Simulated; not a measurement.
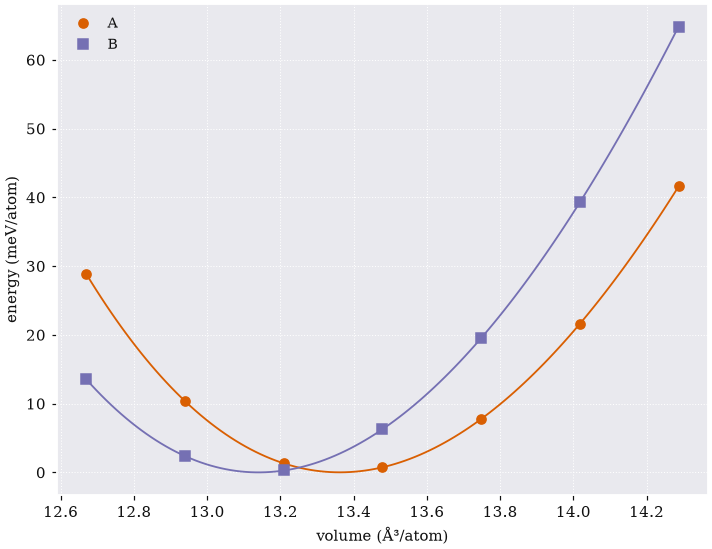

The figure compares two calculations of the energy against volume, each curve from its own zero. The first is for Si₂W, space group I4/mmm (No. 139).

The cell holds 3 atoms.

Method: all-electron LAPW DFT, no spin polarisation; energies at scaled volumes of the given cell, shape and fractions fixed, counted from the fit's minimum, third-order Birch-Murnaghan fit. Level: PBEsol.

k mesh 12×12×12; occupations Fermi–Dirac; smearing width 0.05 eV; potentials all electron LAPW, scalar relativistic; program settings basis error eV/atom 0.002.

In the second, the level changes from PBEsol to LDA.

Q: Which of A and B is the second calculation, and what did the change do?

A: B. The equilibrium volume falls from 13.36 to 13.14 Å³/atom (−1.6 %) and the bulk modulus rises from 234 to 241 GPa (+3.0 %).

For both, limits of the calculation: the atomic fractions, and in a volume scan the shape, are frozen while scaling, which makes layered, chain and framework solids too stiff.

V0 and the bulk modulus come from third-order Birch–Murnaghan fits.

Wall time of the runs with 3 atoms in the input: LDA equation of state, 53 s; PBEsol equation of state, 54 s. They ran on 2 threads of AMD EPYC 9R45 (Zen 5). The times give a sense of scale, and aren't a controlled comparison. The hosts were shared, and the program was a development build.
